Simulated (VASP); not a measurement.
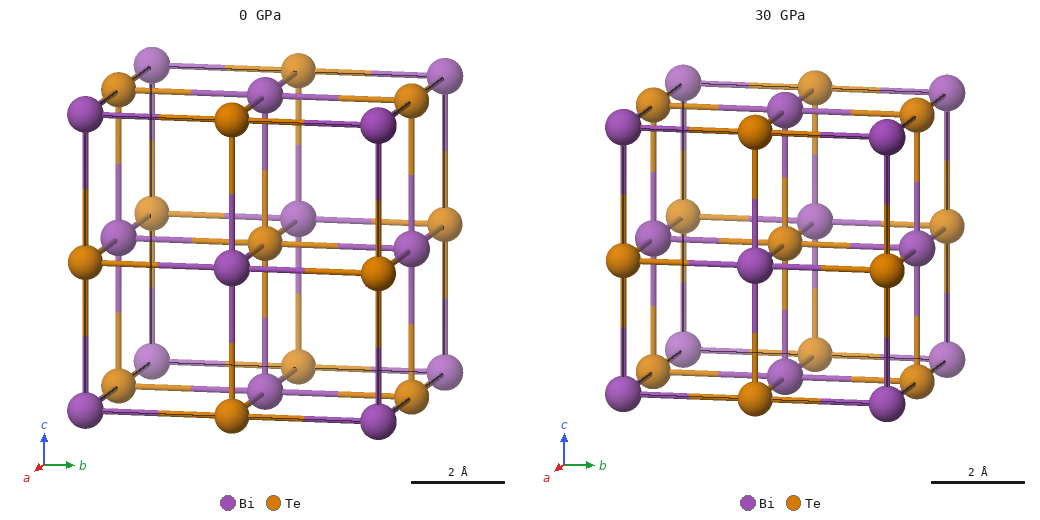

BiTe, rock salt (NaCl type), space group Fm-3m (No. 225), relaxed (cell and atoms) under a series of hydrostatic pressures; the conventional cell is drawn at the lowest and the highest, to one scale (sticks follow a distance rule). The start was a structure as deposited in the Crystallography Open Database.

Alike in all runs: VASP 6.6.1; functional PBE; VASP's PAW PBE potentials, release 64 (Bi_d, Te); cutoff 600 eV; k mesh 7 × 7 × 7 on the run's cell of 2 atoms; occupations fermi-dirac, width 0.05 eV; no spin polarisation; no spin-orbit coupling.

| pressure (GPa) | volume (Å³/atom) | a (Å) |
| --- | --- | --- |
| 0.0 | 34.482 | 6.510 |
| 2.0 | 33.157 | 6.425 |
| 5.0 | ? | ? |
| 9.9 | 29.622 | 6.188 |
| 20.0 | 26.934 | 5.995 |
| 29.9 | 25.157 | 5.860 |

Fit a third-order Birch-Murnaghan equation to the rows given and use it to fill in the volume that is left out.

Answer. The fit gives V0 = 34.50 Å³/atom, B0 = 46 GPa and B0′ = 4.5, which puts the volume at 5.0 GPa at 31.58 Å³/atom. The run gave volume 31.596 Å³/atom; a 6.323 Å.

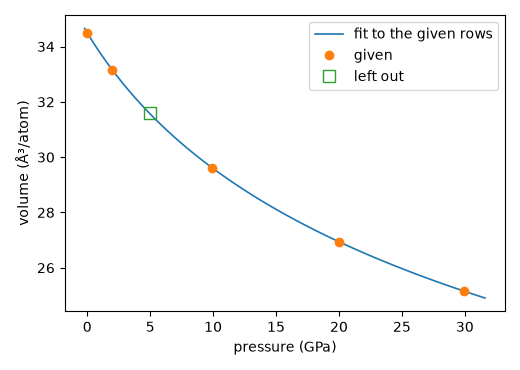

Volume against pressure, with the fit. The structure was kept in its own symmetry, so a change to another phase within this range wouldn't be seen.

Caveat: spin-orbit coupling is left out, which matters for Bi, in volumes and forces too.

Run times: 6 timed runs behind this (PBE cell relaxation; inputs of 2 atoms) took 59 s to 3.9 min of wall time each (median 81 s), on one MPI rank of AMD EPYC 7R43 (Zen 3). Launch command: `mpirun -np 1 vasp_std > vasp.out`. The hosts were shared with other jobs.
